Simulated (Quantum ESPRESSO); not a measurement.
## Single-point calculation, with input and output: MoS2 (part 2 of 2)

The same run, continued: MoS2 (3 atoms in the cell); Kohn-Sham DFT of a periodic cell, r2SCAN, SG15 PBE 1.2, no spin polarisation (Quantum ESPRESSO 7.5); cutoff 952.4 eV, 7×7×3 k-mesh, fermi-dirac of 0.05 eV. The structure derives from a Materials Project entry. The volume is scaled by 1.02.

## The program's output, continued
```
   -54.5228 -27.8018 -27.6433 -27.5026  -4.2297  -3.8613   3.7656   4.0223
     5.4289   5.5226   6.4160   7.1304   8.9725  10.3686  11.3581  12.3329
    13.6001  16.6739  17.7630  19.0125

          k = 0.1429 0.5774 0.0000 (  3878 PWs)   bands (ev):

   -54.5177 -27.8457 -27.6638 -27.4916  -4.0358  -3.5516   3.0704   4.4086
     5.1013   5.5682   6.2693   6.5287   9.2272  10.7447  11.3311  12.7710
    13.6586  16.8286  17.0268  18.8599

          k = 0.1429 0.5774 0.1704 (  3885 PWs)   bands (ev):

   -54.5177 -27.8457 -27.6638 -27.4916  -4.0750  -3.5032   3.0886   4.2975
     5.0734   5.4627   6.3684   6.8384   8.9833  10.7140  11.3141  12.7217
    14.2252  15.9109  17.1144  18.6496

          k = 0.1429 0.5774-0.1704 (  3885 PWs)   bands (ev):

   -54.5177 -27.8457 -27.6638 -27.4916  -4.0750  -3.5032   3.0886   4.2975
     5.0734   5.4627   6.3684   6.8384   8.9833  10.7140  11.3141  12.7217
    14.2252  15.9109  17.1144  18.6496

          k = 0.1429-0.4124 0.0000 (  3885 PWs)   bands (ev):

   -54.5228 -27.8018 -27.6433 -27.5026  -4.1959  -3.9046   3.8394   4.2897
     5.1458   5.4606   6.3455   6.9679   9.1643  10.3472  11.2373  12.4003
    14.0519  17.2156  17.7079  18.5488

          k = 0.1429-0.4124 0.1704 (  3880 PWs)   bands (ev):

   -54.5228 -27.8018 -27.6433 -27.5026  -4.2297  -3.8613   3.7656   4.0223
     5.4289   5.5226   6.4160   7.1304   8.9725  10.3686  11.3581  12.3329
    13.6001  16.6739  17.7630  19.0126

          k = 0.1429-0.4124-0.1704 (  3880 PWs)   bands (ev):

   -54.5228 -27.8018 -27.6433 -27.5026  -4.1363  -3.9680   3.7864   4.2398
     5.3413   5.4799   6.4018   6.8398   9.2718  10.0711  11.2747  12.5110
    13.9839  16.8510  17.6642  18.7443

          k = 0.1429-0.2474 0.0000 (  3874 PWs)   bands (ev):

   -54.5341 -27.7008 -27.5984 -27.5271  -4.9142  -4.1370   4.0030   4.5213
     5.3669   6.3581   6.5977   7.9723   8.8733  10.1163  10.6003  12.4622
    13.3239  17.9417  18.8505  19.2283

          k = 0.1429-0.2474 0.1704 (  3878 PWs)   bands (ev):

   -54.5341 -27.7008 -27.5984 -27.5271  -4.8046  -4.2737   4.0755   4.6736
     5.3034   6.3970   6.5315   7.6146   9.1478   9.9699  10.9598  12.4675
    12.8362  18.0325  18.7950  19.1268

          k = 0.1429-0.2474-0.1704 (  3878 PWs)   bands (ev):

   -54.5341 -27.7008 -27.5984 -27.5271  -4.8046  -4.2737   4.0755   4.6736
     5.3034   6.3970   6.5315   7.6146   9.1478   9.9699  10.9598  12.4675
    12.8362  18.0325  18.7951  19.1272

          k = 0.1429-0.0825 0.0000 (  3846 PWs)   bands (ev):

   -54.5432 -27.6134 -27.5672 -27.5468  -5.4509  -4.2447   3.3170   5.0052
     5.7513   7.1497   7.9864   8.1147   8.7142   9.8813  10.1504  12.5977
    12.9991  17.1955  17.6703  19.4170

          k = 0.1429-0.0825 0.1704 (  3874 PWs)   bands (ev):

   -54.5432 -27.6134 -27.5672 -27.5469  -5.3274  -4.4276   3.8454   4.7709
     5.7634   7.0265   7.3087   7.9503   9.0358  10.1315  10.3148  12.4506
    13.1205  17.4186  18.2211  19.4389

          k = 0.1429-0.0825-0.1704 (  3874 PWs)   bands (ev):

   -54.5432 -27.6133 -27.5672 -27.5469  -5.3335  -4.4183   3.7763   4.8496
     5.7470   6.9843   7.3152   7.9862   9.0445  10.1787  10.3772  12.4697
    12.9597  17.4228  18.1428  18.9343

          k = 0.2857 0.1650 0.0000 (  3882 PWs)   bands (ev):

   -54.5306 -27.7459 -27.5981 -27.5196  -4.7037  -4.0737   4.0203   4.6354
     4.8941   5.7948   7.4067   7.6192   8.3282  10.5392  10.5425  13.1960
    13.1974  17.4852  17.6554  18.2331

          k = 0.2857 0.1650 0.1704 (  3869 PWs)   bands (ev):

   -54.5306 -27.7459 -27.5981 -27.5196  -4.6531  -4.1302   3.7755   4.7459
     5.1182   5.7613   7.3941   7.6811   8.2675  10.6086  11.0446  12.4440
    12.9961  16.7704  17.1794  19.3162

          k = 0.2857 0.1650-0.1704 (  3869 PWs)   bands (ev):

   -54.5306 -27.7459 -27.5981 -27.5196  -4.5750  -4.2265   4.0520   4.7184
     5.0333   5.7864   6.9708   7.6248   8.4973  10.5661  10.5785  13.0904
    13.1517  17.1819  17.8529  18.4515

          k = 0.2857 0.3299 0.0000 (  3885 PWs)   bands (ev):

   -54.5228 -27.8018 -27.6433 -27.5026  -4.1959  -3.9046   3.8394   4.2897
     5.1458   5.4606   6.3455   6.9679   9.1643  10.3472  11.2373  12.4003
    14.0519  17.2156  17.7079  18.5488

          k = 0.2857 0.3299 0.1704 (  3880 PWs)   bands (ev):

   -54.5228 -27.8018 -27.6433 -27.5026  -4.2297  -3.8613   3.7656   4.0223
     5.4289   5.5226   6.4160   7.1304   8.9725  10.3686  11.3581  12.3329
    13.6001  16.6739  17.7630  19.0124

          k = 0.2857 0.3299-0.1704 (  3880 PWs)   bands (ev):

   -54.5228 -27.8018 -27.6433 -27.5026  -4.1363  -3.9680   3.7864   4.2398
     5.3413   5.4799   6.4018   6.8398   9.2718  10.0711  11.2747  12.5110
    13.9839  16.8510  17.6642  18.7443

          k = 0.2857 0.4949 0.0000 (  3880 PWs)   bands (ev):

   -54.5165 -27.8036 -27.7229 -27.4890  -3.7911  -3.6931   3.7016   4.1811
     4.8365   5.4878   5.7172   6.4121  10.1062  10.4376  11.0913  12.2856
    13.5010  16.2259  18.6030  19.4823

          k = 0.2857 0.4949 0.1704 (  3868 PWs)   bands (ev):

   -54.5165 -27.8036 -27.7229 -27.4890  -3.8288  -3.6560   3.7418   4.1287
     4.9466   5.3914   5.8771   6.2957   9.9540  10.1085  11.0370  12.6795
    13.9041  17.1004  17.5831  18.5938

          k = 0.2857 0.4949-0.1704 (  3868 PWs)   bands (ev):

   -54.5165 -27.8036 -27.7229 -27.4890  -3.8288  -3.6560   3.7418   4.1287
     4.9466   5.3914   5.8771   6.2957   9.9540  10.1085  11.0370  12.6795
    13.9041  17.1004  17.5831  18.5938

          k = 0.2857 0.6598 0.0000 (  3880 PWs)   bands (ev):

   -54.5165 -27.8036 -27.7229 -27.4890  -3.7911  -3.6931   3.7016   4.1811
     4.8365   5.4878   5.7172   6.4121  10.1062  10.4376  11.0913  12.2856
    13.5010  16.2259  18.6030  19.4823

          k = 0.2857 0.6598 0.1704 (  3868 PWs)   bands (ev):

   -54.5165 -27.8036 -27.7229 -27.4890  -3.8288  -3.6560   3.7418   4.1287
     4.9466   5.3914   5.8771   6.2957   9.9540  10.1085  11.0370  12.6795
    13.9041  17.1004  17.5831  18.5938

          k = 0.2857 0.6598-0.1704 (  3868 PWs)   bands (ev):

   -54.5165 -27.8036 -27.7229 -27.4890  -3.8288  -3.6560   3.7418   4.1287
     4.9466   5.3914   5.8771   6.2957   9.9540  10.1085  11.0370  12.6795
    13.9041  17.1004  17.5831  18.5937

          k = 0.2857-0.3299 0.0000 (  3885 PWs)   bands (ev):

   -54.5228 -27.8018 -27.6433 -27.5026  -4.1959  -3.9046   3.8394   4.2897
     5.1458   5.4606   6.3455   6.9679   9.1643  10.3472  11.2373  12.4003
    14.0519  17.2156  17.7079  18.5488

          k = 0.2857-0.3299 0.1704 (  3880 PWs)   bands (ev):

   -54.5228 -27.8018 -27.6433 -27.5026  -4.1363  -3.9680   3.7864   4.2398
     5.3413   5.4799   6.4018   6.8398   9.2718  10.0711  11.2747  12.5110
    13.9839  16.8510  17.6642  18.7442

          k = 0.2857-0.3299-0.1704 (  3880 PWs)   bands (ev):

   -54.5228 -27.8018 -27.6433 -27.5026  -4.2297  -3.8613   3.7656   4.0223
     5.4289   5.5226   6.4160   7.1304   8.9725  10.3686  11.3581  12.3329
    13.6001  16.6739  17.7630  19.0128

          k = 0.2857-0.1650 0.0000 (  3882 PWs)   bands (ev):

   -54.5306 -27.7459 -27.5981 -27.5196  -4.7037  -4.0737   4.0203   4.6354
     4.8941   5.7948   7.4067   7.6192   8.3282  10.5392  10.5425  13.1960
    13.1974  17.4853  17.6554  18.2330

          k = 0.2857-0.1650 0.1704 (  3869 PWs)   bands (ev):

   -54.5306 -27.7459 -27.5981 -27.5196  -4.5750  -4.2265   4.0520   4.7184
     5.0333   5.7864   6.9708   7.6248   8.4973  10.5661  10.5785  13.0904
    13.1517  17.1819  17.8529  18.4515

          k = 0.2857-0.1650-0.1704 (  3869 PWs)   bands (ev):

   -54.5306 -27.7459 -27.5981 -27.5196  -4.6531  -4.1302   3.7755   4.7459
     5.1182   5.7613   7.3941   7.6811   8.2675  10.6086  11.0446  12.4440
    12.9961  16.7704  17.1794  19.3162

          k = 0.2857-0.0000 0.0000 (  3874 PWs)   bands (ev):

   -54.5341 -27.7008 -27.5984 -27.5271  -4.9142  -4.1370   4.0030   4.5213
     5.3669   6.3581   6.5977   7.9723   8.8733  10.1163  10.6003  12.4622
    13.3239  17.9417  18.8505  19.2285

          k = 0.2857-0.0000 0.1704 (  3878 PWs)   bands (ev):

   -54.5341 -27.7008 -27.5984 -27.5271  -4.8046  -4.2737   4.0755   4.6736
     5.3034   6.3970   6.5315   7.6146   9.1478   9.9699  10.9598  12.4675
    12.8362  18.0325  18.7951  19.1270

          k = 0.2857-0.0000-0.1704 (  3878 PWs)   bands (ev):

   -54.5341 -27.7008 -27.5984 -27.5271  -4.8046  -4.2737   4.0755   4.6736
     5.3034   6.3970   6.5315   7.6146   9.1478   9.9699  10.9598  12.4675
    12.8362  18.0325  18.7950  19.1267

          k = 0.4286 0.2474 0.0000 (  3872 PWs)   bands (ev):

   -54.5205 -27.8502 -27.6227 -27.4976  -4.2106  -3.6498   3.0379   4.4445
     5.1767   5.5632   6.4042   7.8227   8.0945  10.7041  11.3838  13.4647
    13.8084  16.1325  16.8982  18.3109

          k = 0.4286 0.2474 0.1704 (  3887 PWs)   bands (ev):

   -54.5205 -27.8502 -27.6227 -27.4976  -4.2713  -3.5658   3.0061   4.1059
     5.2568   5.5213   7.0908   7.7987   7.9357  10.7145  11.5195  13.2163
    13.6706  15.4057  16.3212  18.0723

          k = 0.4286 0.2474-0.1704 (  3887 PWs)   bands (ev):

   -54.5205 -27.8502 -27.6227 -27.4976  -4.2229  -3.6331   3.0510   4.3795
     5.1088   5.5297   6.6001   7.9094   8.0452  10.7175  11.2999  13.2669
    14.5242  15.3200  16.5508  17.4287

          k = 0.4286 0.4124 0.0000 (  3878 PWs)   bands (ev):

   -54.5177 -27.8457 -27.6638 -27.4916  -4.0358  -3.5516   3.0704   4.4086
     5.1013   5.5682   6.2693   6.5287   9.2272  10.7447  11.3311  12.7710
    13.6586  16.8286  17.0268  18.8598

          k = 0.4286 0.4124 0.1704 (  3885 PWs)   bands (ev):

   -54.5177 -27.8457 -27.6638 -27.4916  -4.0750  -3.5032   3.0886   4.2975
     5.0734   5.4627   6.3684   6.8384   8.9833  10.7140  11.3141  12.7217
    14.2252  15.9109  17.1144  18.6496

          k = 0.4286 0.4124-0.1704 (  3885 PWs)   bands (ev):

   -54.5177 -27.8457 -27.6638 -27.4916  -4.0750  -3.5032   3.0886   4.2975
     5.0734   5.4627   6.3684   6.8384   8.9833  10.7140  11.3141  12.7217
    14.2252  15.9109  17.1144  18.6496

          k = 0.4286 0.5774 0.0000 (  3880 PWs)   bands (ev):

   -54.5165 -27.8036 -27.7229 -27.4890  -3.7911  -3.6931   3.7016   4.1811
     4.8365   5.4878   5.7172   6.4121  10.1062  10.4376  11.0913  12.2856
    13.5010  16.2259  18.6030  19.4824

          k = 0.4286 0.5774 0.1704 (  3868 PWs)   bands (ev):

   -54.5165 -27.8036 -27.7229 -27.4890  -3.8288  -3.6560   3.7418   4.1287
     4.9466   5.3914   5.8771   6.2957   9.9540  10.1085  11.0370  12.6795
    13.9041  17.1004  17.5831  18.5938

          k = 0.4286 0.5774-0.1704 (  3868 PWs)   bands (ev):

   -54.5165 -27.8036 -27.7229 -27.4890  -3.8288  -3.6560   3.7418   4.1287
     4.9466   5.3914   5.8771   6.2957   9.9540  10.1085  11.0370  12.6795
    13.9041  17.1004  17.5831  18.5939

          k = 0.4286 0.7423 0.0000 (  3878 PWs)   bands (ev):

   -54.5177 -27.8457 -27.6638 -27.4916  -4.0358  -3.5516   3.0704   4.4086
     5.1013   5.5682   6.2693   6.5287   9.2272  10.7447  11.3311  12.7710
    13.6586  16.8286  17.0268  18.8597

          k = 0.4286 0.7423 0.1704 (  3885 PWs)   bands (ev):

   -54.5177 -27.8457 -27.6638 -27.4916  -4.0750  -3.5032   3.0886   4.2975
     5.0734   5.4627   6.3684   6.8384   8.9833  10.7140  11.3141  12.7217
    14.2252  15.9109  17.1144  18.6496

          k = 0.4286 0.7423-0.1704 (  3885 PWs)   bands (ev):

   -54.5177 -27.8457 -27.6638 -27.4916  -4.0750  -3.5032   3.0886   4.2975
     5.0734   5.4627   6.3684   6.8384   8.9833  10.7140  11.3141  12.7217
    14.2252  15.9109  17.1144  18.6496

          k = 0.4286-0.2474 0.0000 (  3872 PWs)   bands (ev):

   -54.5205 -27.8502 -27.6227 -27.4976  -4.2106  -3.6498   3.0379   4.4445
     5.1767   5.5632   6.4042   7.8227   8.0945  10.7041  11.3838  13.4647
    13.8084  16.1325  16.8982  18.3111

          k = 0.4286-0.2474 0.1704 (  3887 PWs)   bands (ev):

   -54.5205 -27.8502 -27.6227 -27.4976  -4.2229  -3.6331   3.0510   4.3795
     5.1088   5.5297   6.6001   7.9094   8.0452  10.7175  11.2999  13.2669
    14.5242  15.3200  16.5508  17.4287

          k = 0.4286-0.2474-0.1704 (  3887 PWs)   bands (ev):

   -54.5205 -27.8502 -27.6227 -27.4976  -4.2713  -3.5658   3.0061   4.1059
     5.2568   5.5213   7.0908   7.7987   7.9357  10.7145  11.5195  13.2163
    13.6706  15.4057  16.3212  18.0724

          k = 0.4286-0.0825 0.0000 (  3885 PWs)   bands (ev):

   -54.5228 -27.8018 -27.6433 -27.5026  -4.1959  -3.9046   3.8394   4.2897
     5.1458   5.4606   6.3455   6.9679   9.1643  10.3472  11.2373  12.4003
    14.0520  17.2156  17.7079  18.5488

          k = 0.4286-0.0825 0.1704 (  3880 PWs)   bands (ev):

   -54.5228 -27.8018 -27.6433 -27.5026  -4.1363  -3.9680   3.7864   4.2398
     5.3413   5.4799   6.4018   6.8398   9.2718  10.0711  11.2747  12.5110
    13.9839  16.8510  17.6642  18.7443

          k = 0.4286-0.0825-0.1704 (  3880 PWs)   bands (ev):

   -54.5228 -27.8018 -27.6433 -27.5026  -4.2297  -3.8613   3.7656   4.0223
     5.4289   5.5226   6.4160   7.1304   8.9725  10.3686  11.3581  12.3329
    13.6001  16.6739  17.7630  19.0125

          k = 0.4286 0.0825 0.0000 (  3885 PWs)   bands (ev):

   -54.5228 -27.8018 -27.6433 -27.5026  -4.1959  -3.9046   3.8394   4.2897
     5.1458   5.4606   6.3455   6.9679   9.1643  10.3472  11.2373  12.4003
    14.0519  17.2156  17.7079  18.5489

          k = 0.4286 0.0825 0.1704 (  3880 PWs)   bands (ev):

   -54.5228 -27.8018 -27.6433 -27.5026  -4.2297  -3.8613   3.7656   4.0223
     5.4289   5.5226   6.4160   7.1304   8.9725  10.3686  11.3581  12.3329
    13.6001  16.6739  17.7630  19.0125

          k = 0.4286 0.0825-0.1704 (  3880 PWs)   bands (ev):

   -54.5228 -27.8018 -27.6433 -27.5026  -4.1363  -3.9680   3.7864   4.2398
     5.3413   5.4799   6.4018   6.8398   9.2718  10.0711  11.2747  12.5110
    13.9839  16.8510  17.6642  18.7442

     the Fermi energy is     9.9157 ev

!    total energy              =    -178.22587823 Ry
     estimated scf accuracy    <          2.2E-09 Ry
     smearing contrib. (-TS)   =      -0.00117994 Ry
     internal energy E=F+TS    =    -178.22469829 Ry

     The total energy is F=E-TS. E is the sum of the following terms:
     one-electron contribution =     -98.58769997 Ry
     hartree contribution      =      58.44041099 Ry
     xc contribution           =     -24.66443319 Ry
     ewald contribution        =    -113.41297613 Ry

     convergence has been achieved in  11 iterations

     Computing stress (Cartesian axis) and pressure

          total   stress  (Ry/bohr**3)                   (kbar)     P=      -25.21
  -0.00017796  -0.00000000  -0.00000000          -26.18       -0.00       -0.00
  -0.00000000  -0.00017797   0.00000000           -0.00      -26.18        0.00
  -0.00000000   0.00000000  -0.00015818           -0.00        0.00      -23.27

=------------------------------------------------------------------------------=
   JOB DONE.
=------------------------------------------------------------------------------=
```

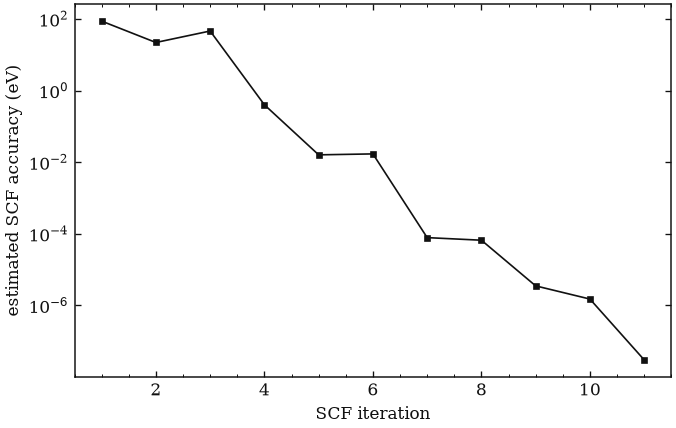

Figure 1. Convergence of the self-consistent field: estimated SCF accuracy against the iteration. The field takes 11 iterations in all.

The run was set up as follows.

## The input
```
&CONTROL
  calculation = 'scf'
  prefix = 'pwscf'
  outdir = './tmp'
  pseudo_dir = './pseudo'
  tstress = .true.
  disk_io = 'nowf'
/
&SYSTEM
  ibrav = 0
  nat = 3
  ntyp = 2
  ecutwfc = 70
  nbnd = 20
  input_dft = 'r2scan'
  occupations = 'smearing'
  smearing = 'fd'
  degauss = 0.00367493
  nosym = .true.
  nr1 = 36
  nr2 = 36
  nr3 = 72
/
&ELECTRONS
  conv_thr = 1d-08
  electron_maxstep = 120
  mixing_beta = 0.5
/
ATOMIC_SPECIES
Mo    95.9500 Mo_ONCV_PBE-1.2.upf
S     32.0600 S_ONCV_PBE-1.2.upf
CELL_PARAMETERS angstrom
   3.2488391220    0.0000000000    0.0000000000
  -1.6244195610    2.8135772124    0.0000000000
   0.0000000000    0.0000000000    6.3542790981
ATOMIC_POSITIONS crystal
Mo     0.0000000000    0.0000000000    0.5000000000
S      0.6666666667    0.3333333333    0.7446806800
S      0.3333333333    0.6666666667    0.2553193200
K_POINTS automatic
7 7 3 0 0 0
```

Command:
```bash
OMP_NUM_THREADS=1 mpirun -n 2 pw.x -nk 2 -in pw.in > pw.out
```

## Results in brief

```csv
quantity,value
outcome,converged
space group (tolerance 0.01 Å),P-3m1 (164)
electrons treated,26
free energy,−2424.8866 eV
Fermi energy,9.916 eV
gap on the k-point mesh,none (metallic)
pressure,−2.52 GPa
hardware,"2 threads of Arm Neoverse V1, 24 GiB of memory available, shared host"
wall time,3.4 min (CPU time 6.7 min)
peak memory,0.26 GiB
```

## Remarks

Further notes kept with the run: potentials made for another functional. Points of doubt noted for this run: coarse mesh; potentials made for another functional.
